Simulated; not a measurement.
# Mending a single-point calculation on Hf2N2O

System: Hf2N2O (15 atoms in the cell).
Method of run A: DFT, PBEsol, plane waves, PAW.

The structure derives from a Materials Project entry. Text and figures count atoms from 1; the logs count them from 0 in places.

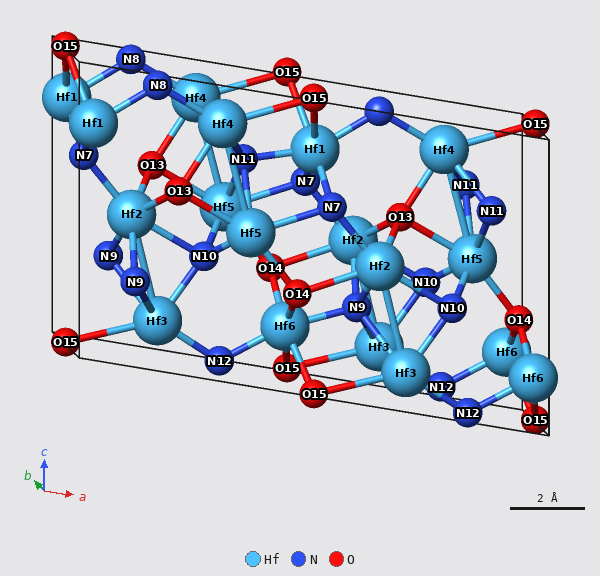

Figure 1. The structure (ball-and-stick view of the cell 2 times as large as that of the calculation, set on its symmetry axes, seen slightly off an axis; atoms are numbered from 1 in the order of the input).

**The input, run A**
```yaml
crystal:
  lattice:
    - [6.7279219151, -1.6550596062, -0.13635146]
    - [6.7279219151, 1.6550596062, -0.13635146]
    - [-1.5794183456, 0.0, 8.1358418264]
  atoms:
    - { symbol: Hf, position: [0.969636052, 0.969636052, 0.1992593035] }
    - { symbol: Hf, position: [0.3600617976, 0.3600617976, 0.5222900243] }
    - { symbol: Hf, position: [0.304873941, 0.304873941, 0.8664863442] }
    - { symbol: Hf, position: [0.6947759829, 0.6947759829, 0.1279815513] }
    - { symbol: Hf, position: [0.6345743855, 0.6345743855, 0.4807035021] }
    - { symbol: Hf, position: [0.0334832218, 0.0334832218, 0.8136356721] }
    - { symbol: "N", position: [0.4618565638, 0.4618565638, 0.348784053] }
    - { symbol: "N", position: [0.8330935056, 0.8330935056, 0.0353789881] }
    - { symbol: "N", position: [0.8810436025, 0.8810436025, 0.7106114311] }
    - { symbol: "N", position: [0.2060057532, 0.2060057532, 0.6234633799] }
    - { symbol: "N", position: [0.1224361216, 0.1224361216, 0.2724234354] }
    - { symbol: "N", position: [0.1732339723, 0.1732339723, 0.9672063487] }
    - { symbol: O, position: [0.7881448675, 0.7881448675, 0.3808745958] }
    - { symbol: O, position: [0.5359901307, 0.5359901307, 0.6605762571] }
    - { symbol: O, position: [0.500791102, 0.500791102, 0.9903271133] }
basis:
  ecutwfc: 420
kpoints:
  mp_grid: { grid: [8, 8, 4] }
hamiltonian:
  xc: pbesol
scf:
  occupations: { method: gaussian, width: 0.02 }
  max_iter: 80
output:
  forces: true
  eigenvalues: true
  stress: true
magnetization:
  spin_polarized: many
```

Launched with:
```bash
dft run input.yaml --threads 4 --pin off --max-ram 7168MiB --backend cpu --events-out ev --progress --plain --runs-dir out
```

Hardware: 4 threads of Arm Neoverse V1, 24 GiB of memory available, shared host.

**Output (run A)**
```
Error: YAML parse error: error: line 36 column 19: invalid boolean (strict mode expects true/false)
  --> <input>:36:19
   |
34 |   stress: true
35 | magnetization:
36 |   spin_polarized: many
   |                   ^ invalid boolean (strict mode expects true/false)
```

Q: Diagnose this run and give a change of the input that cures it.

A: The input was spoiled on purpose: a value of the wrong type (`magnetization.spin_polarized`). The program refused the input: “YAML parse error: error: line 36 column 19: invalid boolean (strict mode expects true/false) --> <input>:36:19 | 34 | stress: true 35 | magnetization: 36 | spin_polarized: many | ^ invalid boolean (strict mode expects true/false)”

A run of the same system that converges differs from this input as follows (lines with − go, lines with + come):
```diff
-  max_iter: 80
-magnetization:
-  spin_polarized: many
```

**Output, shortened to warnings, some set-up lines, iterations and results (run B)**
```
Basis set: ecut = 420 eV, 3519 PW (Γ), FFT grids on a1−a2, a2, a3, exchange–correlation on 48×96×120 points (8 copies of the dense FFT grid, shifted against one another)
Symmetry: 2 space group operations
k-points: 78 of 256 (time reversal used)
Initial density: superposition of atomic densities (neutral atoms: chi_scale 0, normalization atom), corrected by the library's trained network
[...]
SCF iter   1: F=—  HF=-97566.582916 eV  |F-HF|=—  |Δ(HF+E_count)|=         —  Δρ=1.49e-2  dr2=3.72e-1  ethr=1.77e-3  ⟨swp⟩=5.3  Hψ=28113  notcnv=0  defer=526
SCF iter   2: F=—  HF=-97566.495721 eV  |F-HF|=—  |Δ(HF+E_count)|=   8.72e-2  Δρ=3.44e-3  dr2=1.20e-2  ethr=1.82e-4  ⟨swp⟩=2.0  Hψ=17602  notcnv=0  defer=1196
SCF iter   3: F=—  HF=-97566.494624 eV  |F-HF|=—  |Δ(HF+E_count)|=   1.10e-3  Δρ=1.66e-3  dr2=3.94e-3  ethr=5.86e-6  ⟨swp⟩=2.0  Hψ=14844  notcnv=0  defer=806
SCF iter   4: F=—  HF=-97566.494702 eV  |F-HF|=—  |Δ(HF+E_count)|=   7.71e-5  Δρ=1.07e-3  dr2=1.67e-3  ethr=1.93e-6  ⟨swp⟩=2.0  Hψ=14326  notcnv=0  defer=806
SCF iter   5: F=—  HF=-97566.494242 eV  |F-HF|=—  |Δ(HF+E_count)|=   4.59e-4  Δρ=3.06e-4  dr2=1.67e-4  ethr=8.16e-7  ⟨swp⟩=2.0  Hψ=14874  notcnv=0  defer=806
SCF iter   6: F=—  HF=-97566.494227 eV  |F-HF|=—  |Δ(HF+E_count)|=   1.55e-5  Δρ=8.48e-5  dr2=1.80e-5  ethr=8.20e-8  ⟨swp⟩=2.0  Hψ=14326  notcnv=0  defer=806
SCF iter   7: F=—  HF=-97566.494363 eV  |F-HF|=—  |Δ(HF+E_count)|=   1.36e-4  Δρ=3.35e-5  dr2=2.07e-6  ethr=8.83e-9  ⟨swp⟩=2.1  Hψ=16356  notcnv=0  defer=806
SCF iter   8: F=—  HF=-97566.494363 eV  |F-HF|=—  |Δ(HF+E_count)|=   2.06e-7  Δρ=1.99e-5  dr2=7.13e-7  ethr=1.02e-9  ⟨swp⟩=2.0  Hψ=16286  notcnv=0  defer=806
SCF iter   9: F=-97566.494363 eV  HF=-97566.494363 eV  |F-HF|=1.08e-8  |Δ(HF+E_count)|=   1.15e-7  Δρ=5.03e-6  dr2=4.51e-8  ethr=4.90e-11  ⟨swp⟩=8.9  Hψ=47254  notcnv=0
SCF 1 converged in 9 iterations: F = -97566.494363 eV  dr2 = 4.51e-8
SCF converged after 9 iterations
Free energy (F): -97566.494363 eV
Harris-Foulkes:  -97566.494363 eV  (|F-HF|=1.08e-8)
Internal energy: -97566.494363 eV  (E = F + TS)
E sigma→0 (E₀):  -97566.494363 eV
Fermi energy:    17.906568 eV
--- Per-component energies (eV) ---
  E_band       = 293.902752
  E_kinetic    = 3835.800200
  E_local      = -33349.200444  (includes V_loc(G=0)·N_el)
  E_nonlocal   = -7006.490456
  E_hartree    = 15421.529002
  E_xc         = -2362.249348
  E_vxc        = -2333.130777  (∫ρ·V_xc dr)
  E_paw        = -42032.574409  (= ΣΔE_a)
  E_vpaw       = 8303.848763  (= ΣTr[D̂ρ^β])
  E_aug_tail   = 0.007872  (compensation charges beyond the density's cutoff)
  E_ewald      = -32081.097787
  E_core_change = 7.781006  (= ΣΔE_core)
  E_smearing   = -0.000000  (= −TS)
  E_closure    = -0.000000  (closes the sum)
  Σ components = -97566.494363   (vs F -97566.494363, Δ=0.00e0)
--- Forces (eV/Å), atoms counted from 1 ---
  atom   1  Hf    -0.44555095    -0.00000000     0.76915575
  atom   2  Hf     0.61586507    -0.00000000     0.46714905
  atom   3  Hf     0.47126632    -0.00000000     0.32927897
  atom   4  Hf    -0.24761544    -0.00000000     0.41208023
  atom   5  Hf    -0.13845815     0.00000000    -0.26277813
  atom   6  Hf     0.14754041     0.00000000    -0.40536983
  atom   7  N      0.25742172     0.00000000     0.11439974
  atom   8  N     -1.33251100     0.00000000    -1.09540981
  atom   9  N     -1.00659038     0.00000000    -0.33071931
  atom  10  N     -0.08292216     0.00000000    -0.49763272
  atom  11  N      1.49029622    -0.00000000     0.27788352
  atom  12  N      0.56089688    -0.00000000     0.20401780
  atom  13  O     -0.50128652     0.00000000    -0.07929956
  atom  14  O     -0.15908147    -0.00000000     0.51155915
  atom  15  O      0.37076999     0.00000000    -0.41428549
  max |Σ_I F_I| component: 4.05e-5 eV/Å
--- Stress (GPa, compression-positive) ---
        0.212165      -0.000000       6.037846
       -0.000000      -8.047103       0.000000
        6.037846       0.000000      -7.298502
  P = ⅓ Tr σ = -5.0445 GPa (-50.445 kbar)
```

**The two runs side by side**

```csv
quantity,run A,run B
outcome,refused,converged
free energy per atom (eV),–,−6504.4330
gap on the mesh (eV),–,1.75
pressure (GPa),–,−5.04
volume per atom (Å³),–,12.03
largest force (eV/Å),–,1.725
SCF iterations,–,9
irreducible k-points,–,78
plane waves at Γ,–,3519
```

Notes on run B: Spin–orbit coupling is left out, which matters for Hf.
